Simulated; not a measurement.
**Two runs on SnO**

System: SnO (P4/nmm, 4 atoms in the cell).
Method of run A: DFT PBE, scalar-relativistic, plane waves, PAW, no spin polarisation.

The structure comes from a database or a generator, so it may or may not be a known phase. Text and figures count atoms from 1; the logs count them from 0 in places.

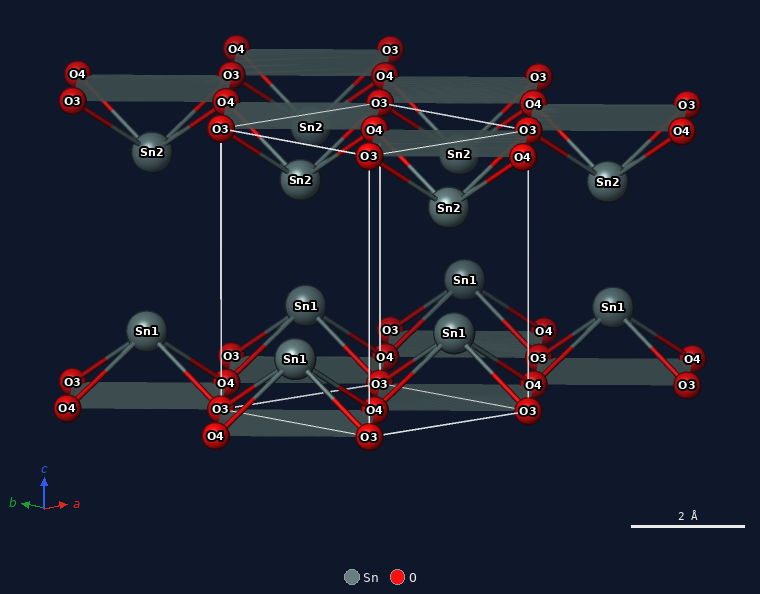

Fig. 1: The structure (polyhedral view of the cell of the calculation, repeated 2 × 2 × 1, seen at an oblique angle; polyhedra are completed across the faces of the cell; atoms are numbered from 1 in the order of the input).

## Input, run A
```yaml
crystal:
  lattice:
    - [3.8677643025, 0.0, 0.0]
    - [0.0, 3.8677643025, 0.0]
    - [0.0, 0.0, 5.0699830525]
  atoms:
    - { symbol: Sn, position: [0.0, 0.5, 0.2287087015] }
    - { symbol: Sn, position: [0.5, 0.0, 0.7712912985] }
    - { symbol: O, position: [0.0, 0.0, 0.0] }
    - { symbol: O, position: [0.5, 0.5, 0.0] }
basis:
  ecutwfc: 420
kpoints:
  mp_grid: { grid: [10, 10, 8] }
  band_path: { path: [VBM, CBM], npoints: 2 }
hamiltonian:
  xc: pbe
scf:
  occupations: { method: gaussian, width: 0.02 }
output:
  forces: false
  stress: false
  eigenvalues: true
checkpoint:
  read: start.run
  write: ck
  compress: false
  write_wavefunctions: false
  write_every: 100000
```

Command:
```bash
dft run input.yaml --threads 1 --pin off --max-ram 2560MiB --backend cpu --events-out ev --progress --plain --runs-dir out
```

Hardware: 1 thread of Intel Xeon (Granite Rapids), 32 GiB of memory available, shared host.

## Output, shortened to warnings, some set-up lines, iterations and results (run A)
```
Warning: checkpoint.read: basis.xc_grid differs: saved 2, current 1 (points along each axis for each point of the dense box; where the key is left out runs that use forces, runs that use the stress, dielectric runs by a finite field, finite-displacement phonons, runs of phonons.displacement_patterns under a GGA or a meta-GGA, phonons by method: dfpt, dielectric runs by the response, runs on …
Basis set: ecut = 420 eV, 1513 PW (Γ)
Symmetry: 16 space group operations
k-points: 105 of 800
Initial density: read from a saved state, or passed on in memory by an earlier SCF of this step, an earlier step, the calling program or the single point that the run made first
[...]
SCF iter   1: F=—  HF=-13183.405344 eV  |F-HF|=—  |Δ(HF+E_count)|=         —  Δρ=1.05e-5  dr2=7.21e-8  ethr=1.39e-7  ⟨swp⟩=3.3  Hψ=18504  notcnv=0
SCF iter   2: F=-13183.405344 eV  HF=-13183.405344 eV  |F-HF|=3.89e-8  |Δ(HF+E_count)|=   6.14e-8  Δρ=5.33e-6  dr2=2.46e-8  ethr=1.80e-10  ⟨swp⟩=5.4  Hψ=8311  notcnv=0
SCF 1 converged in 2 iterations: F = -13183.405344 eV  dr2 = 2.46e-8
NSCF: frozen V_eff on 40 k-points
NSCF: frozen V_eff on 40 k-points
NSCF: frozen V_eff on 40 k-points
NSCF: frozen V_eff on 15 k-points
NSCF: frozen V_eff on 5 k-points
NSCF: frozen V_eff on 16 k-points
NSCF: frozen V_eff on 7 k-points
NSCF: frozen V_eff on 16 k-points
NSCF: frozen V_eff on 10 k-points
NSCF: frozen V_eff on 17 k-points
NSCF: frozen V_eff on 2 k-points
NSCF: frozen V_eff on 11 k-points
NSCF: frozen V_eff on 5 k-points
NSCF: frozen V_eff on 3 k-points
SCF converged after 2 iterations
Free energy (F): -13183.405344 eV
Harris-Foulkes:  -13183.405344 eV  (|F-HF|=3.89e-8)
Internal energy: -13183.405344 eV  (E = F + TS)
E sigma→0 (E₀):  -13183.405344 eV
Fermi energy:    8.984562 eV
--- Per-component energies (eV) ---
  E_band       = -223.150793
  E_kinetic    = 721.715308
  E_local      = -2897.936118  (includes V_loc(G=0)·N_el)
  E_nonlocal   = 31.772495
  E_hartree    = 1540.816668
  E_xc         = -912.423775
  E_vxc        = -379.783771  (∫ρ·V_xc dr)
  E_paw        = -8588.037561  (= ΣΔE_a)
  E_vpaw       = -780.557822  (= ΣTr[D̂ρ^β])
  E_aug_tail   = 0.004752  (compensation charges beyond the density's cutoff)
  E_ewald      = -3079.317112
  E_smearing   = -0.000000  (= −TS)
  E_closure    = -0.000000  (closes the sum)
  Σ components = -13183.405344   (vs F -13183.405344, Δ=0.00e0)
```

For run B the input was changed thus:
```diff
-  ecutwfc: 420
+  ecutwfc: 500
-  xc: pbe
+  xc: r2scan
```

Predict how the results change.

The total energies belong to different methods, so their difference says nothing on which is more stable or more accurate. The gap on the mesh goes from 0.50 to 0.67 eV. The functional changes from PBE to r2SCAN. The plane waves at Γ go from 1513 to 1895. On the same kind of shared host run B took about 1.8 times as long.

## Output, shortened to warnings, some set-up lines, iterations and results (run B)
```
Basis set: ecut = 500 eV, 1895 PW (Γ), exchange–correlation on 120×120×160 points (64 copies of the dense FFT grid, shifted against one another)
Symmetry: 16 space group operations
k-points: 105 of 800
Initial density: read from a saved state, or passed on in memory by an earlier SCF of this step, an earlier step, the calling program or the single point that the run made first
[...]
SCF iter   1: F=—  HF=-13214.650794 eV  |F-HF|=—  |Δ(HF+E_count)|=         —  Δρ=6.20e-6  dr2=2.85e-8  dr2_τ=9.14e-10  ethr=1.18e-7  ⟨swp⟩=3.3  Hψ=18568  notcnv=0
SCF iter   2: F=-13214.650794 eV  HF=-13214.650794 eV  |F-HF|=1.28e-8  |Δ(HF+E_count)|=   1.20e-8  Δρ=3.64e-6  dr2=1.08e-8  dr2_τ=2.44e-10  ethr=7.12e-11  ⟨swp⟩=5.5  Hψ=8570  …
SCF 1 converged in 2 iterations: F = -13214.650794 eV  dr2 = 1.08e-8
NSCF: frozen V_eff on 40 k-points
NSCF: frozen V_eff on 40 k-points
NSCF: frozen V_eff on 40 k-points
NSCF: frozen V_eff on 15 k-points
NSCF: frozen V_eff on 10 k-points
NSCF: frozen V_eff on 10 k-points
NSCF: frozen V_eff on 10 k-points
NSCF: frozen V_eff on 10 k-points
NSCF: frozen V_eff on 5 k-points
NSCF: frozen V_eff on 3 k-points
SCF converged after 2 iterations
Free energy (F): -13214.650794 eV
Harris-Foulkes:  -13214.650794 eV  (|F-HF|=1.28e-8)
Internal energy: -13214.650794 eV  (E = F + TS)
E sigma→0 (E₀):  -13214.650794 eV
Fermi energy:    8.986578 eV
--- Per-component energies (eV) ---
  E_band       = -252.136933
  E_kinetic    = 722.893213
  E_local      = -2899.313725  (includes V_loc(G=0)·N_el)
  E_nonlocal   = 29.564138
  E_hartree    = 1543.710294
  E_xc         = -895.809397
  E_vxc        = -418.995802  (∫ρ·V_xc dr)
  E_paw        = -8637.787070  (= ΣΔE_a)
  E_vpaw       = -800.167988  (= ΣTr[D̂ρ^β])
  E_aug_tail   = 0.002108  (compensation charges beyond the density's cutoff)
  E_vtau       = 26.460183  (kinetic-family band-sum trace: ∫τ·v_τ [+ j·A + Jᵃ·Aᵃ] dr)
  E_ewald      = -3079.317112
  E_core_change = 1.406758  (= ΣΔE_core)
  E_smearing   = -0.000000  (= −TS)
  E_closure    = 0.000000  (closes the sum)
  Σ components = -13214.650794   (vs F -13214.650794, Δ=0.00e0)
```

## The two runs side by side

| quantity | run A | run B |
| --- | --- | --- |
| outcome | converged | converged |
| free energy per atom (eV) | −3295.8513 | −3303.6627 |
| gap on the mesh (eV) | 0.50 | 0.67 |
| irreducible k-points | 105 | 105 |
| plane waves at Γ | 1513 | 1895 |
| wall time (shared host) | 7.2 s | 13 s |
